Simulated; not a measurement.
## Geometry relaxation of ZrN

The run: geometry relaxation of ZrN (2 atoms in the cell). Method and program: DFT r2SCAN, scalar-relativistic, plane waves, PAW, no spin polarisation.

The structure derives from an entry of the Crystallography Open Database. Figures and captions count atoms from 1; the log counts them from 0 in places.

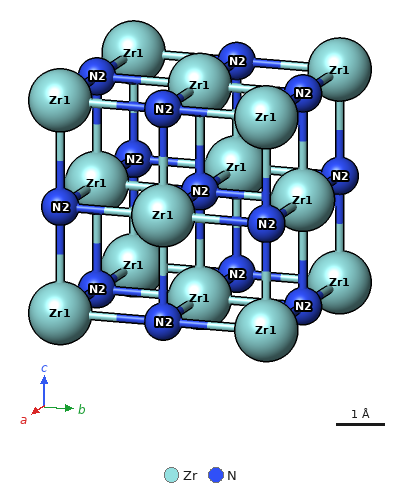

The input geometry (ball-and-stick view of the cell 4 times as large as that of the calculation, set on its symmetry axes, seen slightly off an axis; atoms are numbered from 1 in the order of the input). An atom can appear more than once, as a periodic image.

Summary

- outcome: converged
- space group (tolerance 0.01 Å): Fm-3m (225)
- electrons treated: 17
- free energy: −4583.7244 eV
- Fermi energy: 17.877 eV
- gap on the k-point mesh: none (metallic)
- pressure: −0.04 GPa
- final volume: 24.12 Å³
- largest force (length of the vector) at the end: under 0.001 eV/Å
- final cell: a = 3.243 Å, b = 3.243 Å, c = 3.243 Å, α = 60.00°, β = 60.00°, γ = 60.00°
- hardware: 2 threads of Arm Neoverse V2, 24 GiB of memory available, shared host
- wall time: 11 s (CPU time 20 s)
- peak memory: 0.42 GiB

The cell holds an odd number of electrons but the run has no spin polarisation.

Input file
```yaml
crystal:
  lattice:
    - [0.0, 2.28423, 2.28423]
    - [2.28423, 0.0, 2.28423]
    - [2.28423, 2.28423, 0.0]
  atoms:
    - { symbol: Zr, position: [0.0, 0.0, 0.0] }
    - { symbol: "N", position: [0.5, 0.5, 0.5] }
basis:
  ecutwfc: 500
kpoints:
  mp_grid: { grid: [16, 16, 16] }
hamiltonian:
  xc: r2scan
scf:
  occupations: { method: gaussian, width: 0.1 }
output:
  forces: true
  stress: true
  eigenvalues: true
relax:
  adjacent_minimum: "off"
  f_tol: 0.005
  max_steps: 80
  cell: { stress_tol: 0.05 }
```

Command:
```bash
dft run input.yaml --threads 2 --pin off --max-ram 5120MiB --backend cpu --events-out ev --progress --plain --runs-dir out
```

The program's output
```
Engine: dft, aarch64-unknown-linux-gnu
Pseudopotentials: kind: paw
Pseudopotential: Zr, paw, valence charge 12, recommended cutoff 500 eV (meta_gga), Zr.paw
Pseudopotential: N, paw, valence charge 5, recommended cutoff 500 eV (meta_gga), N.paw
Functional definition: r2SCAN
  parameter k0 = 0.174
  parameter k1 = 0.065
  parameter a1 = 4.9479
  exchange = r2scan_x(k0 = k0, k1 = k1, a1 = a1)
  correlation = r2scan_c
Crystal: 2 atoms, lattice volume = 23.837 Å³
Basis set: ecut = 500 eV, 609 PW (Γ), exchange–correlation on 96×96×96 points (64 copies of the dense FFT grid, shifted against one another)
Bands: 13, of which v1, the nominal top of the filled ones, is band 9 counted from 1 (8 counted from 0)
Symmetry: 48 space group operations
Space group: Fm-3m (ITA 225), of the structure as read, at distance tolerance 2.9e-5 Å
k-points: 145 of 4096
Non-local potential: Zr, projectors of the file, l = 0: 3, l = 1: 2, l = 2: 2, l = 3: 2
Non-local potential: N, projectors of the file, l = 0: 2, l = 1: 2, l = 2: 1
PAW form: soft (Blöchl's): semilocal exchange-correlation on the pseudo side does not see the compensation charge
PAW frozen core: Zr, regenerated for the run's functional (the file was generated under x = pbe(κ = 0.804, μ = 0.2195149727645171), c = pbe(β = 0.06672455060314922))
PAW frozen core: N, regenerated for the run's functional (the file was generated under x = pbe(κ = 0.804, μ = 0.2195149727645171), c = pbe(β = 0.06672455060314922))
PAW one-centre angular grid: Zr, 590 points (default); XC on 160 Gauss nodes
PAW one-centre angular grid: N, 302 points (default); XC on 160 Gauss nodes
Initial density: superposition of atomic densities (neutral atoms: chi_scale 0, normalization atom), corrected by the library's trained network
Initial wavefunctions: pseudopotential atomic-orbital guess
Functional: x = r2scan, c = r2scan; τ floored in thin density (d = 2e-4 eV/Å³)
SCF iter   1: F=—  HF=-4583.649311 eV  |F-HF|=—  |Δ(HF+E_count)|=         —  Δρ=1.23e-2  dr2=4.36e-2  dr2_τ=1.20e-1  ethr=1.77e-3  ⟨swp⟩=5.0  Hψ=9549  notcnv=0
preconditioner: auto → none  [metal: Δε(μ)=0.051 eV  Ē_g=19.848 eV  σ=0.100 eV  W_gap=0.28  n_scr=8 (ndim 8)  ℏωp=29.4 eV  f_vac=0.000  D(μ)=0.67/eV (n_scr^D=0)  sad-step TF]
SCF iter   2: F=—  HF=-4583.722856 eV  |F-HF|=—  |Δ(HF+E_count)|=   7.35e-2  Δρ=7.19e-3  dr2=1.16e-2  dr2_τ=6.10e-4  ethr=2.57e-4  ⟨swp⟩=2.0  Hψ=4300  notcnv=0  defer=50
SCF iter   3: F=—  HF=-4583.721859 eV  |F-HF|=—  |Δ(HF+E_count)|=   9.97e-4  Δρ=1.88e-3  dr2=7.97e-4  dr2_τ=7.09e-5  ethr=6.84e-5  ⟨swp⟩=2.3  Hψ=2715  notcnv=0  defer=50
SCF iter   4: F=—  HF=-4583.721781 eV  |F-HF|=—  |Δ(HF+E_count)|=   7.83e-5  Δρ=8.14e-4  dr2=1.83e-4  dr2_τ=2.06e-5  ethr=4.69e-6  ⟨swp⟩=2.0  Hψ=2477  notcnv=0  defer=50
SCF iter   5: F=—  HF=-4583.721755 eV  |F-HF|=—  |Δ(HF+E_count)|=   2.56e-5  Δρ=4.07e-4  dr2=4.71e-5  dr2_τ=7.23e-7  ethr=1.08e-6  ⟨swp⟩=1.1  Hψ=1877  notcnv=0  defer=50
SCF iter   6: F=—  HF=-4583.721751 eV  |F-HF|=—  |Δ(HF+E_count)|=   4.47e-6  Δρ=1.03e-4  dr2=3.15e-6  dr2_τ=4.67e-8  ethr=2.77e-7  ⟨swp⟩=2.1  Hψ=2307  notcnv=0  defer=50
SCF iter   7: F=-4583.721751 eV  HF=-4583.721751 eV  |F-HF|=2.76e-9  |Δ(HF+E_count)|=   2.33e-7  Δρ=6.22e-6  dr2=8.61e-9  dr2_τ=6.82e-10  ethr=5.88e-10  ⟨swp⟩=5.0  Hψ=8341  notcnv=0
SCF 1 converged in 7 iterations: F = -4583.721751 eV  dr2 = 8.61e-9
  greatest PAW one-centre occupation: 0.990 electrons in one spin orbital (limit 2), on the Zr atom at site 0 (counted from 0), in its partial waves of l = 1
relax step   1: F+E_penalty+E_count = -4583.72175071 eV  Δ(F+E_penalty+E_count) = +0.000e0 eV  max|allowed force component| = 3.813e-29 eV/Å  Δτ_max = 0.0000 Å  P = +3.099 GPa  Ω = 23.837 Å³  (7 SCF iters, dr2 threshold 1.00e-7 eV, accepted)
Crystal: 2 atoms, lattice volume = 24.293 Å³
Initial density: handed on by an earlier stage of this run
Initial wavefunctions: those handed on with the density
iter 1 solved again at ethr=6.84e-6 eV; its pass at ethr=3.10e-3 eV (dr2=1.16e-3 eV) is discarded
SCF iter   1: F=—  HF=-4583.715472 eV  |F-HF|=—  |Δ(HF+E_count)|=         —  Δρ=1.93e-3  dr2=9.49e-4  dr2_τ=5.14e-3  ethr=6.84e-6  ⟨swp⟩=2.0  Hψ=11813  notcnv=0
preconditioner: auto → none  [metal: Δε(μ)=0.017 eV  Ē_g=11.090 eV  σ=0.100 eV  W_gap=0.09  n_scr=8 (ndim 8)  ℏωp=22.6 eV  f_vac=0.000  D(μ)=0.73/eV (n_scr^D=0)]
SCF iter   2: F=—  HF=-4583.722999 eV  |F-HF|=—  |Δ(HF+E_count)|=   7.53e-3  Δρ=7.57e-4  dr2=1.23e-4  dr2_τ=5.85e-5  ethr=5.58e-6  ⟨swp⟩=2.0  Hψ=3133  notcnv=0
SCF iter   3: F=—  HF=-4583.722991 eV  |F-HF|=—  |Δ(HF+E_count)|=   8.33e-6  Δρ=3.73e-4  dr2=3.36e-5  dr2_τ=2.72e-6  ethr=7.24e-7  ⟨swp⟩=2.2  Hψ=2622  notcnv=0
SCF iter   4: F=—  HF=-4583.722998 eV  |F-HF|=—  |Δ(HF+E_count)|=   7.80e-6  Δρ=2.44e-4  dr2=1.70e-5  dr2_τ=1.79e-6  ethr=1.98e-7  ⟨swp⟩=2.0  Hψ=2552  notcnv=0
SCF iter   5: F=—  HF=-4583.722996 eV  |F-HF|=—  |Δ(HF+E_count)|=   2.69e-6  Δρ=1.19e-4  dr2=4.16e-6  dr2_τ=4.16e-8  ethr=9.98e-8  ⟨swp⟩=1.1  Hψ=1904  notcnv=0
SCF iter   6: F=—  HF=-4583.722995 eV  |F-HF|=—  |Δ(HF+E_count)|=   7.74e-7  Δρ=4.24e-5  dr2=5.33e-7  dr2_τ=7.54e-9  ethr=2.45e-8  ⟨swp⟩=1.8  Hψ=2065  notcnv=0
SCF iter   7: F=-4583.722995 eV  HF=-4583.722995 eV  |F-HF|=1.09e-8  |Δ(HF+E_count)|=   1.07e-7  Δρ=6.96e-6  dr2=1.45e-8  dr2_τ=2.40e-10  ethr=1.18e-9  ⟨swp⟩=4.6  Hψ=6482  notcnv=0
SCF 2 converged in 7 iterations: F = -4583.722995 eV  dr2 = 1.45e-8
relax step   2: F+E_penalty+E_count = -4583.72299490 eV  Δ(F+E_penalty+E_count) = -1.244e-3 eV  max|allowed force component| = 3.648e-30 eV/Å  Δτ_max = 0.0000 Å  P = -1.923 GPa  Ω = 24.293 Å³  energy of the carried Pulay correction = -3.118e-4 eV  (7 SCF iters, dr2 threshold 2.00e-7 eV, accepted)
Crystal: 2 atoms, lattice volume = 24.116 Å³
iter 1 solved again at ethr=9.71e-7 eV; its pass at ethr=3.10e-3 eV (dr2=1.65e-4 eV) is discarded
SCF iter   1: F=—  HF=-4583.723045 eV  |F-HF|=—  |Δ(HF+E_count)|=         —  Δρ=7.35e-4  dr2=1.35e-4  dr2_τ=7.50e-4  ethr=9.71e-7  ⟨swp⟩=2.0  Hψ=11785  notcnv=0
preconditioner: auto → none  [metal: Δε(μ)=0.029 eV  Ē_g=11.181 eV  σ=0.100 eV  W_gap=0.16  n_scr=8 (ndim 8)  ℏωp=22.7 eV  f_vac=0.000  D(μ)=0.72/eV (n_scr^D=0)]
SCF iter   2: F=—  HF=-4583.724202 eV  |F-HF|=—  |Δ(HF+E_count)|=   1.16e-3  Δρ=2.86e-4  dr2=1.68e-5  dr2_τ=8.11e-6  ethr=7.94e-7  ⟨swp⟩=2.0  Hψ=3133  notcnv=0
SCF iter   3: F=—  HF=-4583.724201 eV  |F-HF|=—  |Δ(HF+E_count)|=   4.36e-7  Δρ=1.43e-4  dr2=4.83e-6  dr2_τ=3.97e-7  ethr=9.91e-8  ⟨swp⟩=2.2  Hψ=2632  notcnv=0
SCF iter   4: F=—  HF=-4583.724203 eV  |F-HF|=—  |Δ(HF+E_count)|=   1.28e-6  Δρ=9.05e-5  dr2=2.37e-6  dr2_τ=2.57e-7  ethr=2.84e-8  ⟨swp⟩=2.0  Hψ=2554  notcnv=0
SCF iter   5: F=—  HF=-4583.724202 eV  |F-HF|=—  |Δ(HF+E_count)|=   3.65e-7  Δρ=4.49e-5  dr2=6.02e-7  dr2_τ=5.51e-9  ethr=1.39e-8  ⟨swp⟩=1.1  Hψ=1898  notcnv=0
SCF iter   6: F=-4583.724202 eV  HF=-4583.724202 eV  |F-HF|=5.72e-8  |Δ(HF+E_count)|=   1.14e-7  Δρ=1.56e-5  dr2=7.26e-8  dr2_τ=9.94e-10  ethr=1.18e-9  ⟨swp⟩=4.0  Hψ=5574  notcnv=0
SCF 3 converged in 6 iterations: F = -4583.724202 eV  dr2 = 7.26e-8
relax step   3: F+E_penalty+E_count = -4583.72420209 eV  Δ(F+E_penalty+E_count) = -1.207e-3 eV  max|allowed force component| = 4.240e-30 eV/Å  Δτ_max = 0.0000 Å  P = -0.035 GPa  Ω = 24.116 Å³  energy of the carried Pulay correction = -1.917e-4 eV  (6 SCF iters, dr2 threshold 2.00e-7 eV, accepted)
Initial wavefunctions: pseudopotential atomic-orbital guess (no wavefunctions were taken with the density)
iter 1 solved again at ethr=3.47e-8 eV; its pass at ethr=3.10e-3 eV (dr2=5.89e-6 eV) is discarded
SCF iter   1: F=—  HF=-4583.724403 eV  |F-HF|=—  |Δ(HF+E_count)|=         —  Δρ=4.30e-5  dr2=1.16e-7  dr2_τ=3.73e-7  ethr=3.47e-8  ⟨swp⟩=3.0  Hψ=15337  notcnv=0
preconditioner: auto → none  [metal: Δε(μ)=0.025 eV  Ē_g=11.173 eV  σ=0.100 eV  W_gap=0.14  n_scr=8 (ndim 8)  ℏωp=22.7 eV  f_vac=0.000  D(μ)=0.72/eV (n_scr^D=0)]
SCF iter   2: F=—  HF=-4583.724403 eV  |F-HF|=—  |Δ(HF+E_count)|=   1.21e-7  Δρ=2.46e-5  dr2=6.03e-8  dr2_τ=2.89e-8  ethr=6.84e-10  ⟨swp⟩=2.0  Hψ=2552  notcnv=0
SCF iter   3: F=—  HF=-4583.724403 eV  |F-HF|=—  |Δ(HF+E_count)|=   2.38e-9  Δρ=1.52e-5  dr2=6.24e-9  dr2_τ=9.62e-9  ethr=3.55e-10  ⟨swp⟩=2.1  Hψ=2373  notcnv=0
SCF iter   4: F=—  HF=-4583.724403 eV  |F-HF|=—  |Δ(HF+E_count)|=   1.16e-8  Δρ=2.16e-6  dr2=1.49e-10  dr2_τ=1.87e-10  ethr=3.67e-11  ⟨swp⟩=2.8  Hψ=3286  notcnv=0
SCF iter   5: F=-4583.724403 eV  HF=-4583.724403 eV  |F-HF|=5.46e-12  |Δ(HF+E_count)|=  3.29e-10  Δρ=1.76e-7  dr2=1.17e-12  dr2_τ=2.06e-12  ethr=1.00e-12  ⟨swp⟩=6.0  Hψ=7963  notcnv=0
SCF 4 converged in 5 iterations: F = -4583.724403 eV  dr2 = 1.17e-12
relax step   4: F+E_penalty+E_count = -4583.72440253 eV  Δ(F+E_penalty+E_count) = -2.004e-4 eV  max|allowed force component| = 2.679e-30 eV/Å  Δτ_max = 0.0000 Å  P = -0.036 GPa  Ω = 24.116 Å³  stress off target by 3.64e-2 GPa  SCF on the basis re-selected at this cell (its energy is not comparable with the rows above)  (5 SCF iters)
```

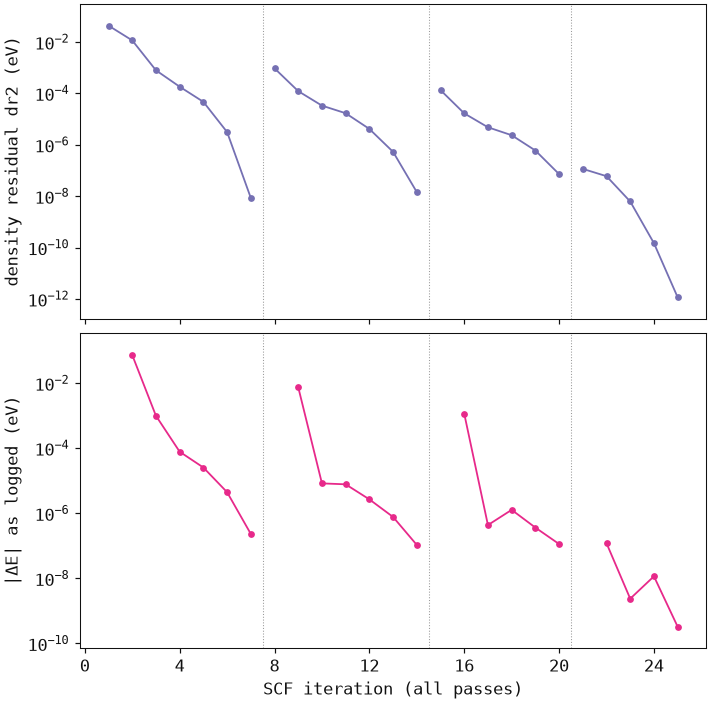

Convergence of the self-consistent field: density residual dr2 and size of the energy change against the SCF iteration. The dotted lines part the SCF passes of the relaxation: geometry steps, rejected trials and re-solves on a re-selected basis. The passes take 7, 7, 6 and 5 iterations.

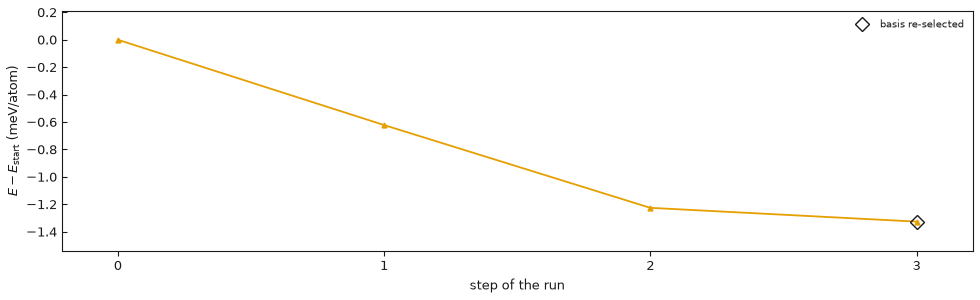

Progress of the relaxation, step by step (the first geometry is step 0 here and step 1 in the log). The atoms keep their places relative to the cell (all moves are under 0.005 Å). Cell: a = b = c 4.568 → 4.586 Å (+0.4 %). Volume +1.2 %. Among the contacts that change: Zr1–N2 2.284 → 2.293 Å. The space group stays Fm-3m (No. 225). Over 2 geometry steps the energy falls by 1.2 meV per atom. All forces vanish by symmetry, so only the cell relaxes. The pressure goes from 3.10 to −0.04 GPa. A last SCF at the same geometry on a re-selected plane-wave basis shifts the energy by −0.1 meV per atom. (Atoms are counted from 1 in the order of the input.)

```
basis re-selected at this cell: Δ(F+E_penalty+E_count) = -2.004e-4 eV, ΔP = -0.001 GPa vs the last step (what re-selecting the basis moved, of the pressure what is left beyond the Pulay correction that the steps carried, after the strain that the cell walked since its last selection, with what the two solves' SCF thresholds leave and, on support functions, any second-order correction that the steps lacked; it is no measure of the basis error at this ecutwfc). This SCF's stress stands 3.64e-2 GPa from its target on what of the cell is left free (relax.cell.stress_tol is 5.00e-2 GPa) and its largest allowed force component is 2.68e-30 eV/Å (relax.f_tol is 5.00e-3 eV/Å): within both
SCF converged after 5 iterations
Free energy (F): -4583.724403 eV
Harris-Foulkes:  -4583.724403 eV  (|F-HF|=5.46e-12)
Internal energy: -4583.720791 eV  (E = F + TS)
E sigma→0 (E₀):  -4583.722597 eV
Entropy (-TS):   -0.003612 eV (-1.806 meV/atom)
Fermi energy:    17.877200 eV
--- Per-component energies (eV) ---
  E_band       = -38.330398
  E_kinetic    = 467.599486
  E_local      = -622.396171  (includes V_loc(G=0)·N_el)
  E_nonlocal   = 122.253973
  E_hartree    = 187.579285
  E_xc         = -217.920872
  E_vxc        = -298.921109  (∫ρ·V_xc dr)
  E_paw        = -3098.948298  (= ΣΔE_a)
  E_vpaw       = -99.238934  (= ΣTr[D̂ρ^β])
  E_aug_tail   = 0.000025  (compensation charges beyond the density's cutoff)
  E_vtau       = 17.213747  (kinetic-family band-sum trace: ∫τ·v_τ [+ j·A + Jᵃ·Aᵃ] dr)
  E_ewald      = -1421.693913
  E_core_change = -0.194306  (= ΣΔE_core)
  E_smearing   = -0.003612  (= −TS)
  E_closure    = -0.000000  (closes the sum)
  Σ components = -4583.724403   (vs F -4583.724403, Δ=0.00e0)
--- Forces (eV/Å), atoms counted from 1 ---
  atom   1  Zr    -0.00000000     0.00000000    -0.00000000
  atom   2  N      0.00000000    -0.00000000    -0.00000000
  max |Σ_I F_I| component: 6.74e-30 eV/Å
--- Stress (GPa, compression-positive) ---
       -0.036380      -0.000000      -0.000000
       -0.000000      -0.036380       0.000000
       -0.000000       0.000000      -0.036380
  P = ⅓ Tr σ = -0.0364 GPa (-0.364 kbar)
--- Band table (eV; the first three rows and the last of 145) ---
  k-point 0: bands = ["-33.6052", "-10.5221", "-10.5221", "-10.5221", "0.4355", "14.8498", "14.8498", "14.8498", "17.4846", "17.4846", "17.4846", "19.5300", "19.5300"]
  k-point 1: bands = ["-33.5997", "-10.5733", "-10.5256", "-10.5256", "0.5166", "14.5144", "14.6186", "14.6186", "17.6021", "17.6065", "17.6065", "19.8269", "19.8269"]
  k-point 2: bands = ["-33.5841", "-10.7161", "-10.5355", "-10.5355", "0.7471", "13.7318", "14.0835", "14.0835", "17.8414", "17.9258", "17.9258", "20.5945", "20.5945"]
  k-point 144: bands = ["-33.4114", "-11.1729", "-11.1729", "-10.9539", "1.5375", "12.0274", "12.7668", "12.7668", "18.9155", "18.9155", "22.4644", "22.6096", "23.9970"]
--- Relaxed structure (3 steps of the walk, 3 accepted, 1 SCFs on fresh bases) ---
  F+E_penalty+E_count = -4583.72440253 eV   max|allowed force component| = 2.679e-30 eV/Å   (the final SCF, on the basis selected at the relaxed cell)
  cell:  # Å, volume = 24.1163 Å³
    - [1.0190744065791177e-34, 2.293119775553921, 2.293119775553921]
    - [2.293119775553921, 5.350140634540369e-34, 2.293119775553921]
    - [2.293119775553921, 2.293119775553921, 1.019074406579118e-34]
  atoms:
    - { symbol: Zr, position: [-6.885658571668424e-34, 8.150371370546322e-34, 2.248378309116121e-34] }
    - { symbol: N, position: [0.5, 0.5, 0.5] }
```

Trajectory as extended XYZ (Å, eV, eV/Å), 4 frames, from step=1 to step=4
```
2
Lattice="0.0000 2.2842 2.2842 2.2842 0.0000 2.2842 2.2842 2.2842 0.0000" Properties=species:S:1:pos:R:3:forces:R:3 step=1 energy=-4583.72175 pressure_GPa=3.10
Zr    0.0000    0.0000    0.0000    0.0000   0.0000   0.0000
N     2.2842    2.2842    2.2842    0.0000   0.0000   0.0000
2
Lattice="0.0000 2.2987 2.2987 2.2987 0.0000 2.2987 2.2987 2.2987 0.0000" Properties=species:S:1:pos:R:3:forces:R:3 step=2 energy=-4583.72300 pressure_GPa=-1.92
Zr    0.0000    0.0000    0.0000    0.0000   0.0000   0.0000
N     2.2987    2.2987    2.2987    0.0000   0.0000   0.0000
2
Lattice="0.0000 2.2931 2.2931 2.2931 0.0000 2.2931 2.2931 2.2931 0.0000" Properties=species:S:1:pos:R:3:forces:R:3 step=3 energy=-4583.72420 pressure_GPa=-0.04
Zr    0.0000    0.0000    0.0000    0.0000   0.0000   0.0000
N     2.2931    2.2931    2.2931    0.0000   0.0000   0.0000
2
Lattice="0.0000 2.2931 2.2931 2.2931 0.0000 2.2931 2.2931 2.2931 0.0000" Properties=species:S:1:pos:R:3:forces:R:3 step=4 energy=-4583.72440 pressure_GPa=-0.04
Zr    0.0000    0.0000    0.0000    0.0000   0.0000   0.0000
N     2.2931    2.2931    2.2931    0.0000   0.0000   0.0000
```

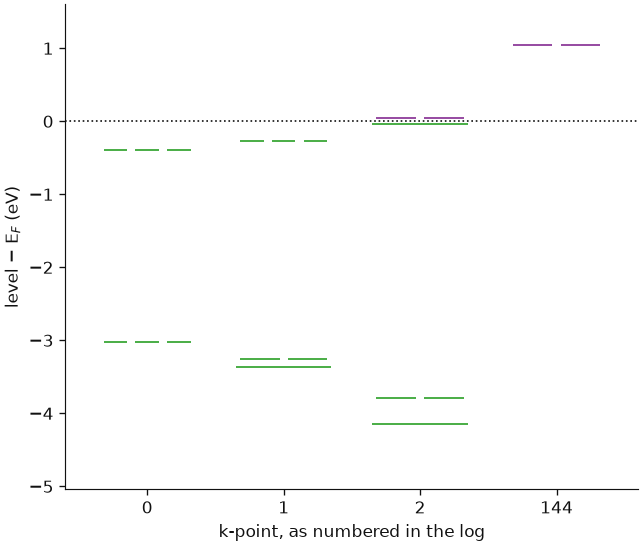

Kohn–Sham levels near the Fermi level (dotted) at the few k-points that the log prints; levels within 0.02 eV of each other stand side by side. The system is metallic on the full mesh.
